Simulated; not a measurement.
Given this structure:

```cif
data_structure
_symmetry_space_group_name_H-M 'P 1'
_symmetry_Int_Tables_number 1
_cell_length_a 5.6003
_cell_length_b 5.6003
_cell_length_c 7.0668
_cell_angle_alpha 90.000
_cell_angle_beta 90.000
_cell_angle_gamma 120.000
_cell_volume 191.94
loop_
_atom_site_label
_atom_site_type_symbol
_atom_site_fract_x
_atom_site_fract_y
_atom_site_fract_z
_atom_site_occupancy
Sn1 Sn 0.00000 0.00000 0.00000 1
Pt1 Pt 0.00000 0.50000 0.00000 1
Pt2 Pt 0.50000 0.50000 0.00000 1
Pt3 Pt 0.16667 0.33333 0.33333 1
Sn2 Sn 0.66667 0.33333 0.33333 1
Pt4 Pt 0.66667 0.83333 0.33333 1
Pt5 Pt 0.16667 0.83333 0.33333 1
Pt6 Pt 0.83333 0.66667 0.66667 1
Sn3 Sn 0.33333 0.66667 0.66667 1
Pt7 Pt 0.33333 0.16667 0.66667 1
Pt8 Pt 0.83333 0.16667 0.66667 1
Pt9 Pt 0.50000 0.00000 0.00000 1
```

**Give a crystallographic description of this input.**

It has the composition SnPt$_{3}$. Space group: R-3m (No. 166). Lattice: rhombohedral (trigonal R). Counting shared atoms by their share gives 3 Sn, 9 Pt, or 12 atoms. About every Sn there are twelve Pt in a cuboctahedral arrangement at 2.80 to 2.86 Å. Each Pt has eight Pt and four Sn in a cuboctahedral arrangement (2.80 to 2.86 Å to Pt, 2.80 to 2.86 Å to Sn). The bonds build a three-dimensional framework.

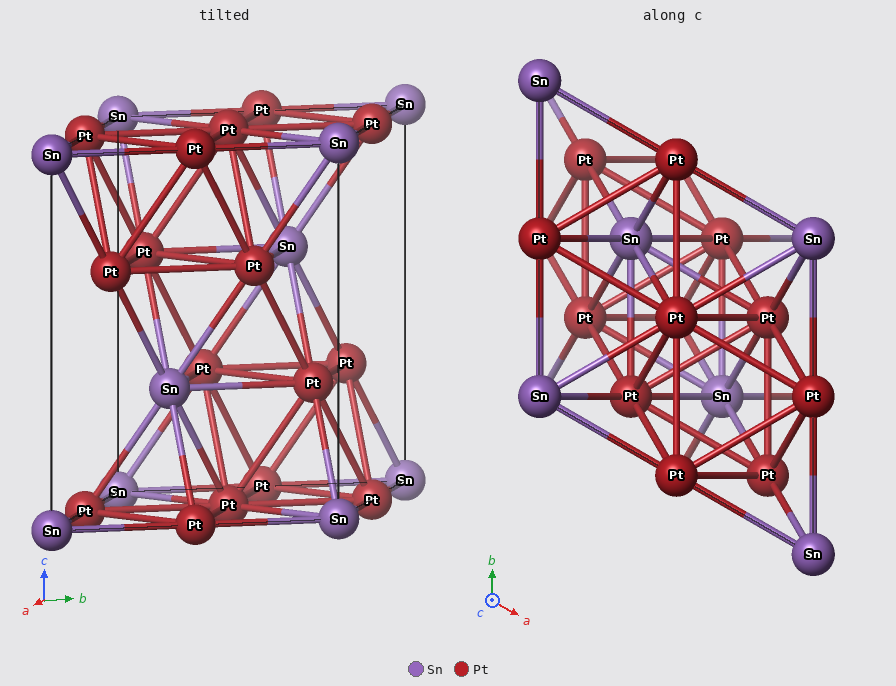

Drawn in the ball-and-stick manner and seen slightly off an axis and along the c axis. The edges of the conventional unit cell are marked.

The model was built from a structure as deposited in the Crystallography Open Database. The cell was then strained or its atoms displaced on purpose. It was run through an electronic-structure code as a DFT input.

The run behind this (4 atoms in its input) took 2.6 min of wall time on one thread of Arm Neoverse V2, with a peak memory of 1.1 GiB. Launch command: `dft run input.yaml --threads 1 --pin off --max-ram 4096MiB --backend cpu --events-out ev --progress --plain --runs-dir out`. The host was shared with other jobs. The program was a development build.
